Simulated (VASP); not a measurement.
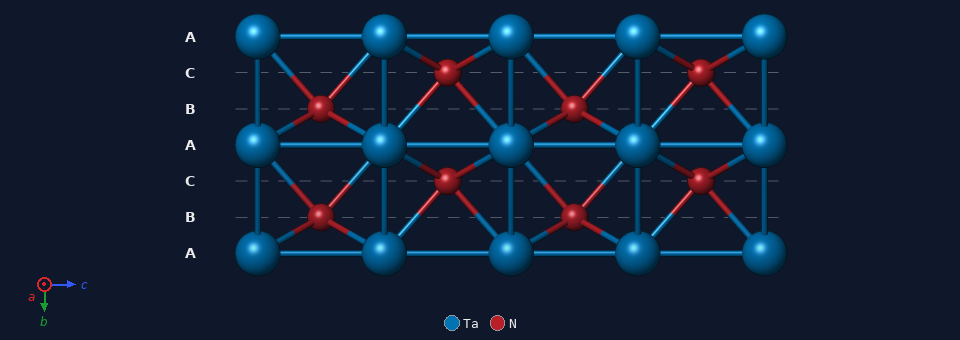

Projection along an edge of the hexagonal mesh, stacking direction c to the right. The dashed lines mark the three columns A (0, 0), B (1/3, 2/3) and C (2/3, 1/3). The sequence starts with the first layer at or above the cell's origin.

TaN: coordinates from a relaxation with VASP Kohn-Sham DFT of a periodic cell, PW91, VASP PAW PBE potentials, recommended in VASP.

List the layers of one repeat.

Answer. Ta(A) – N(B) – Ta(A) – N(C) (four layers in 5.92 Å).

How are the N layers alone stacked?

Answer. N layers alone: BC, the hexagonal close-packed type.

Which positions between or in the N layers do the other atoms fill?

Answer. Ta: two octahedral sites (per hexagonal cell).

Heights of the layers:

```csv
layer,atoms (column),height (Å),to next (Å)
1,Ta(A),0.00,1.48
2,N(B),1.48,1.48
3,Ta(A),2.96,1.48
4,N(C),4.44,1.48
```

Run time: the PW91 cell relaxation behind this (4 atoms in its input) needed 53 s (wall time) on one MPI rank of Intel Xeon 6975P-C (Granite Rapids). Command: `mpirun -np 1 vasp_std > vasp.out`. The host was shared with other jobs, which can slow a run.
